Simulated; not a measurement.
# Geometry relaxation, with input and output: Ti (part 2 of 2)

The same run, continued: Ti (slab, 5 atoms in the cell); DFT LDA, scalar-relativistic, plane waves, PAW, PAW set soft_1, no spin polarisation; cutoff 420 eV, 12×12×1 k-mesh, Gaussian smearing of 0.1 eV. The structure derives from an entry of the Crystallography Open Database. The input holds or restrains some coordinates.

Geometry of the input (Å; fractional positions):
```
2.8641  0.0000  0.0000
-1.4321  2.4804  0.0000
0.0000  0.0000  23.0707
Ti 0.6667  0.3333  0.3034
Ti 0.3333  0.6667  0.4017
Ti 0.6667  0.3333  0.5000
Ti 0.3333  0.6667  0.5983
Ti 0.6667  0.3333  0.6966
```

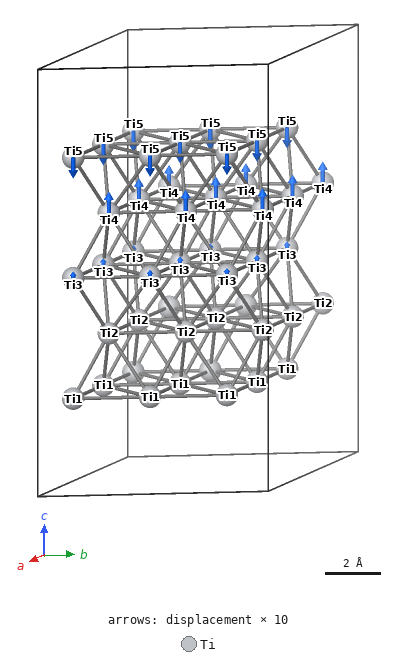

Fig. 1: The starting structure with the displacements as blue arrows, magnified 10 times (ball-and-stick view of the 3 × 3 repeat of the cell, with the vacuum cut short, seen slightly off an axis). The energy falls by 11.9 meV per atom in 3 geometry steps. The largest force component left free by the constraints goes from 0.72 to 0.0045 eV/Å. The atom that moves furthest is Ti4 (0.081 Å). The lattice vectors keep their values. Among the contacts that change: Ti4–Ti5 2.807 → 2.679 Å, Ti3–Ti4 2.807 → 2.852 Å, Ti2–Ti3 2.807 → 2.827 Å. (Atoms are counted from 1 in the order of the input.)

```
WARN: The output density's exchange-correlation potential varies sharply where the density is thin. Do not read a vacuum level from v_tot or v_xc, or from such a field of the output density. On a cell that repeats whose density bears no net charge and no dipole along the vacuum's axis use v_es (v_loc + v_h of the components); under efield.dipole_correction with no amplitude use v_es + v_field, which holds any external_charges[].barrier, or the levels of the report's work_function block, which leave it out; under a non-zero efield.amplitude the vacuum is tilted and has no level; on a cell that repeats and bears such a dipole with no correction it is tilted too, and efield.dipole_correction with no amplitude gives each side of its ramp a level where efield: is served; in a cell that repeats whose density bears a net charge (total_charge, or a fill off its count) it is curved and has none; of a slab under crystal.periodic whose density bears no net charge use v_es, which has a level on each side, short of where the two are joined; of another it falls or rises all the way out and has none; of a slab beside external_charges read slab_vacuum_level instead, which it has where they leave it neutral. The grid or the basis barely resolves most such structure, and the values can differ between equally converged runs; as a rule a tighter scf.convergence.dr2_threshold does not remove it. Where the density itself ripples (under the LDA too) a higher basis.ecutwfc lessens it. The files hold the spikes' plane waves up to the density's cutoff. Files: v_tot_of_output_density and the like, and their columns of v_z.tsv (output.write_potential); v_xc_of_output_density and the like, and their columns of v_comp_z.tsv (output.write_potential_components). Measured: with its Gaussian average of σ = 0.25 Å subtracted twice, the exchange-correlation potential is over 0.1 eV at 9 of the grid points where the equally averaged density (valence and model cores) is under 1e-3 e/Å³, and 0.138 eV at the most among them, at an averaged density of 8.6e-6 e/Å³. The input density's (outcome.potential() and, of a run that writes arrays, v_tot and v_xc) is over 0.1 eV, so measured, at 6 points of its own thin density, 0.140 eV at the most. See output.write_potential in the manual, Limitations
SCF converged after 6 iterations
Free energy (F): -12249.523941 eV
Harris-Foulkes:  -12249.523941 eV  (|F-HF|=1.23e-8)
Internal energy: -12249.482280 eV  (E = F + TS)
E sigma→0 (E₀):  -12249.503110 eV
Entropy (-TS):   -0.041661 eV (-8.332 meV/atom)
Fermi energy:    4.720204 eV
Dipole field:    D = 0.005572 V/Å  (p = 0.005047 e·Å, saw-weighted, corrected)
Work function:   Φ+ = 4.6731 eV   Φ− = 4.8017 eV
Levels:          The Fermi level and band energies are counted from a zero that moves with the ramp; work functions are not
--- Per-component energies (eV) ---
  E_band       = -1287.150730
  E_kinetic    = 1412.279367
  E_local      = -51274.321800  (includes V_loc(G=0)·N_el)
  E_nonlocal   = 326.439149
  E_hartree    = 24925.858953
  E_xc         = -575.279729
  E_vxc        = -724.728693  (∫ρ·V_xc dr)
  E_paw        = -4971.557277  (= ΣΔE_a)
  E_vpaw       = -878.543064  (= ΣTr[D̂ρ^β])
  E_aug_tail   = -0.000395  (compensation charges beyond the density's cutoff)
  E_efield     = 0.000014  (sawtooth field / dipole correction)
  E_vefield    = -0.001699  (∫n·V_field dr)
  E_ewald      = 17905.469683
  E_core_change = 1.629753  (= ΣΔE_core)
  E_smearing   = -0.041661  (= −TS)
  E_closure    = -0.000000  (closes the sum)
  Σ components = -12249.523941   (vs F -12249.523941, Δ=0.00e0)
--- Forces (eV/Å), atoms counted from 1 ---
  atom   1  Ti     0.00000000    -0.00000000     0.62910801
  atom   2  Ti     0.00000000     0.00000000    -0.62907858
  atom   3  Ti     0.00000000    -0.00000000    -0.00401907
  atom   4  Ti     0.00000000     0.00000000     0.00451400
  atom   5  Ti     0.00000000    -0.00000000    -0.00051481
  max |Σ_I F_I| component: 9.57e-6 eV/Å
--- Band table (eV; the first three rows and the last of 19) ---
  k-point 0: bands = ["-51.5083", "-51.4622", "-51.3284", "-51.2471", "-51.1796", "-28.3795", "-28.2947", "-28.0323", "-27.7115", "-27.7115", "-27.7098", "-27.6624", "-27.6624", "-27.5368", "-27.5368", "-27.5141", "-27.4827", "-27.4827", "-27.4318", "-27.4318", "-1.2364", "-0.5128", "0.4860", "1.3542", "1.8086", "4.4474", "4.5901", "5.0847", "5.2271", "5.3339", "5.3339", "5.4114", "5.4114", "5.4768", "5.4768", "5.4942"]
  k-point 1: bands = ["-51.5009", "-51.4538", "-51.3204", "-51.2414", "-51.1750", "-28.3634", "-28.2844", "-28.0335", "-27.7683", "-27.7325", "-27.7217", "-27.6821", "-27.6738", "-27.5721", "-27.5480", "-27.5336", "-27.4977", "-27.4908", "-27.4666", "-27.4384", "-1.0317", "-0.3153", "0.6752", "1.5405", "1.9842", "4.3536", "4.5917", "4.8500", "5.0360", "5.1716", "5.2560", "5.3587", "5.4570", "5.5216", "5.5468", "5.6213"]
  k-point 2: bands = ["-51.4806", "-51.4306", "-51.2984", "-51.2259", "-51.1625", "-28.3198", "-28.2577", "-28.0448", "-27.8848", "-27.8417", "-27.7493", "-27.7395", "-27.7047", "-27.6580", "-27.6142", "-27.5780", "-27.5465", "-27.5132", "-27.5103", "-27.4568", "-0.4506", "0.2352", "1.1881", "2.0371", "2.4416", "4.0357", "4.3454", "4.5100", "4.5817", "4.8053", "4.9822", "5.1957", "5.3333", "5.6048", "5.7149", "5.7254"]
  k-point 18: bands = ["-51.3824", "-51.3167", "-51.1730", "-51.1640", "-51.1100", "-28.2003", "-28.1833", "-28.1784", "-28.1542", "-28.1398", "-28.1355", "-27.9920", "-27.9877", "-27.9321", "-27.8716", "-27.7870", "-27.7765", "-27.7163", "-27.6357", "-27.5996", "2.9014", "3.1311", "3.3439", "3.3963", "3.4398", "3.4537", "3.4711", "3.8865", "3.9987", "4.5977", "4.7354", "4.7966", "4.8292", "4.8396", "4.9750", "5.0323"]
--- Relaxed structure (4 steps of the walk, 4 accepted, 0 SCFs on fresh bases) ---
  F+E_penalty+E_count = -12249.52394052 eV   max|allowed force component| = 4.514e-3 eV/Å
  atoms:
    - { symbol: Ti, position: [0.6666666666666665, 0.33333333333333326, 0.30341449779999996] }
    - { symbol: Ti, position: [0.33333333333333326, 0.6666666666666665, 0.4017072488999999] }
    - { symbol: Ti, position: [0.6666666666666665, 0.33333333333333326, 0.5010702864369768] }
    - { symbol: Ti, position: [0.33333333333333326, 0.6666666666666665, 0.6017876560290425] }
    - { symbol: Ti, position: [0.6666666666666665, 0.33333333333333326, 0.693140217131023] }
```

**Trajectory as extended XYZ (Å, eV, eV/Å), 4 frames, from step=1 to step=4**
```
5
Lattice="2.8641 0.0000 0.0000 -1.4321 2.4804 0.0000 0.0000 0.0000 23.0707" Properties=species:S:1:pos:R:3:forces:R:3 step=1 energy=-12249.46424
Ti    1.4321    0.8268    7.0000    0.0000   0.0000   0.6120
Ti    0.0000    1.6536    9.2677    0.0000   0.0000  -0.7233
Ti    1.4321    0.8268   11.5354    0.0000   0.0000   0.0000
Ti    0.0000    1.6536   13.8031    0.0000   0.0000   0.7232
Ti    1.4321    0.8268   16.0708    0.0000   0.0000  -0.6120
5
Lattice="2.8641 0.0000 0.0000 -1.4321 2.4804 0.0000 0.0000 0.0000 23.0707" Properties=species:S:1:pos:R:3:forces:R:3 step=2 energy=-12249.50551
Ti    1.4321    0.8268    7.0000    0.0000   0.0000   0.6421
Ti    0.0000    1.6536    9.2677    0.0000   0.0000  -0.5831
Ti    1.4321    0.8268   11.5800    0.0000   0.0000  -0.1108
Ti    0.0000    1.6536   13.8940    0.0000   0.0000  -0.4250
Ti    1.4321    0.8268   15.9246    0.0000   0.0000   0.4756
5
Lattice="2.8641 0.0000 0.0000 -1.4321 2.4804 0.0000 0.0000 0.0000 23.0707" Properties=species:S:1:pos:R:3:forces:R:3 step=3 energy=-12249.52383
Ti    1.4321    0.8268    7.0000    0.0000   0.0000   0.6285
Ti    0.0000    1.6536    9.2677    0.0000   0.0000  -0.6282
Ti    1.4321    0.8268   11.5594    0.0000   0.0000   0.0103
Ti    0.0000    1.6536   13.8887    0.0000   0.0000  -0.0398
Ti    1.4321    0.8268   15.9903    0.0000   0.0000   0.0295
5
Lattice="2.8641 0.0000 0.0000 -1.4321 2.4804 0.0000 0.0000 0.0000 23.0707" Properties=species:S:1:pos:R:3:forces:R:3 step=4 energy=-12249.52394
Ti    1.4321    0.8268    7.0000    0.0000   0.0000   0.6291
Ti    0.0000    1.6536    9.2677    0.0000   0.0000  -0.6291
Ti    1.4321    0.8268   11.5601    0.0000   0.0000  -0.0040
Ti    0.0000    1.6536   13.8837    0.0000   0.0000   0.0045
Ti    1.4321    0.8268   15.9913    0.0000   0.0000  -0.0005
```

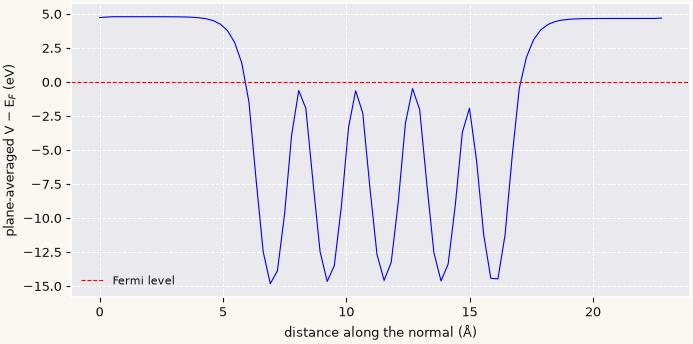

Fig. 2: Plane average of the electrostatic potential energy of an electron across the cell, from the Fermi level. The vacuum level lies 4.67 eV above the Fermi level on the upper side and 4.80 eV on the lower.

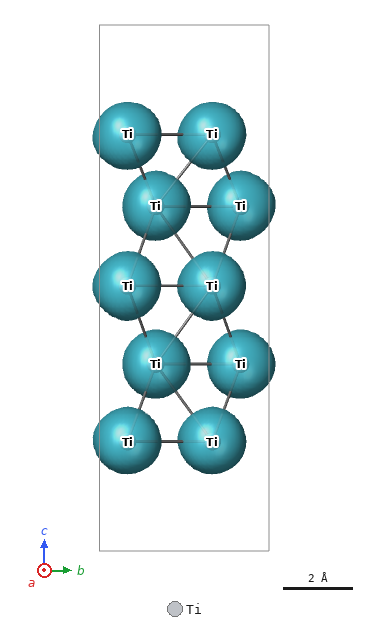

Fig. 3: Isosurface of the valence pseudo-density at 0.4 e/Å³ (cyan), seen along the a axis. Sticks mark near contacts. At this value the density breaks into separate islands; it holds about 75 % of the electrons treated as valence (semicore included). It is pinched off along the Ti–Ti (2.68 Å), Ti–Ti (2.81 Å) and Ti–Ti (2.85 Å) contacts. On the grid the lowest density along these lines, outside the cores, is 0.25 e/Å³ (Ti–Ti, 2.68 Å), 0.22 e/Å³ (Ti–Ti, 2.81 Å) and 0.2 e/Å³ (Ti–Ti, 2.85 Å). The plotted fields are those of the smooth pseudo-waves, so they aren't physical inside the PAW spheres.

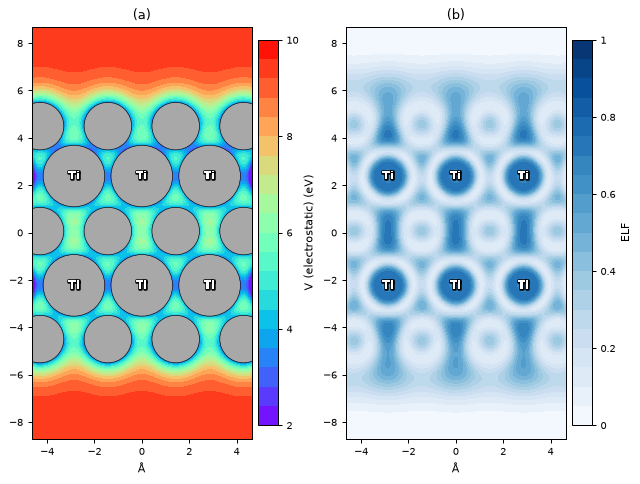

Fig. 4: (a) electrostatic potential (local pseudopotential plus Hartree) felt by an electron; (b) electron localisation function on the (010) plane of the calculation cell, a cut from vacuum to vacuum. Grey discs, where drawn, cover atomic cores. The section cuts through Ti sites. Ti–Ti (2.86 Å): the ELF is about 0.25 at the midpoint; no shared electron pair. The strong features right at Ti lie inside the PAW spheres (semicore, d or f shells) and say nothing about bonding.

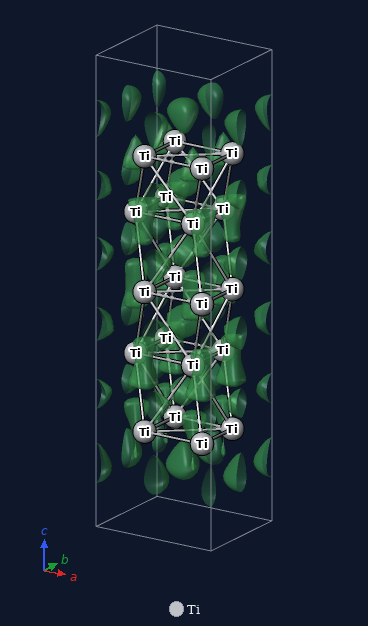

Fig. 5: Isosurface of the ELF at 0.55 (green), seen slightly off an axis. Core shells and regions of very low density are left out. Sticks mark near contacts. Profiles from the grid: Ti–Ti (2.68 Å): the ELF is about 0.20 at the midpoint; no localised pair between them. Ti–Ti (2.81 Å): the ELF is about 0.20 at the midpoint (no localised pair between them).

**Results in brief**

| quantity | value |
| --- | --- |
| outcome | converged under the restraints of the input |
| electrons treated | 60 |
| free energy | −12249.5239 eV |
| work function, top face | 4.67 eV |
| work function, bottom face | 4.80 eV |
| Fermi energy | 4.720 eV |
| gap on the k-point mesh | none (metallic) |
| final volume | 163.90 Å³ |
| work function (upper face) | 4.67 eV |
| largest force (length of the vector) at the end, held atoms and coordinates included | 0.629 eV/Å |
| hardware | 1 thread of Arm Neoverse V2, 24 GiB of memory available, shared host |
| wall time | 57 s |
| peak memory | 0.37 GiB |

**Remarks**

Warnings of the run: the PAW datasets were made with another functional; the exchange-correlation potential is rough where the density is thin.
